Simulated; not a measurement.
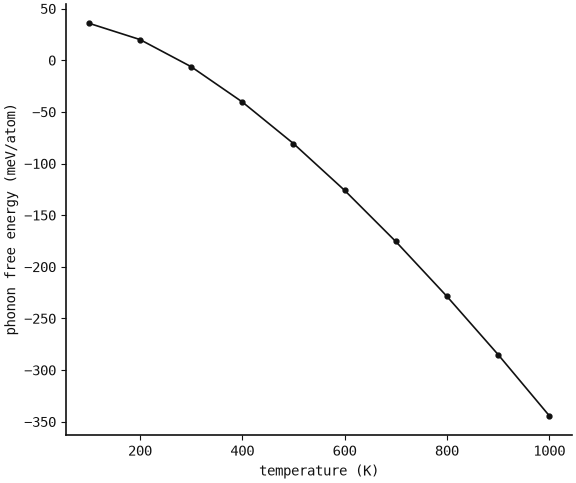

The figure shows the phonon free energy against temperature for ZnS, space group P6_3mc (No. 186).

Structure:
```
Zn S
1.0
     3.78169    0.00000    0.00000
    -1.89084    3.27504    0.00000
     0.00000    0.00000    6.20982
Zn S
2 2
Direct
  0.33333 0.66667 0.00547
  0.66667 0.33333 0.50547
  0.33333 0.66667 0.37953
  0.66667 0.33333 0.87953
```

Computed with an electronic-structure code: plane-wave density functional theory, PAW datasets, Gaussian smearing 0.05 eV: harmonic lattice thermodynamics at fixed volume from displacements in the supercell given; kB is Boltzmann's constant. Level: PBEsol, no spin polarisation.

| setting | value |
| --- | --- |
| PAW set | soft_2 |
| wave cutoff | 420 eV |
| k mesh of unit cell | 8×8×4 |
| supercell | (2, 2, 1) |

From this curve and the settings, what does the calculation give for the phonon entropy and phonon heat capacity at the same points?

The phonon entropy rises from 1.108 kB/atom at temperature 100 K to 7.022 kB/atom at 1000 K. The phonon heat capacity rises from 1.540 kB/atom at temperature 100 K to 2.972 kB/atom at 1000 K.

| temperature (K) | phonon entropy (kB/atom) | phonon heat capacity (kB/atom) |
| --- | --- | --- |
| 100 | 1.108 | 1.540 |
| 200 | 2.501 | 2.420 |
| 300 | 3.547 | 2.712 |
| 400 | 4.346 | 2.831 |
| 500 | 4.985 | 2.890 |
| 600 | 5.515 | 2.923 |
| 700 | 5.967 | 2.943 |
| 800 | 6.361 | 2.956 |
| 900 | 6.710 | 2.965 |
| 1000 | 7.022 | 2.972 |

Run time: the PBEsol phonon run behind this took 54 s (wall time) on 4 threads of Intel Xeon Platinum 8259CL (Skylake/Cascade Lake), with a peak memory of 1.3 GiB. The command was `dft run input.yaml --threads 4 --pin off --max-ram 7168MiB --backend cpu --events-out ev --progress --plain --runs-dir out`. The host was shared with other jobs. The program was a development build.
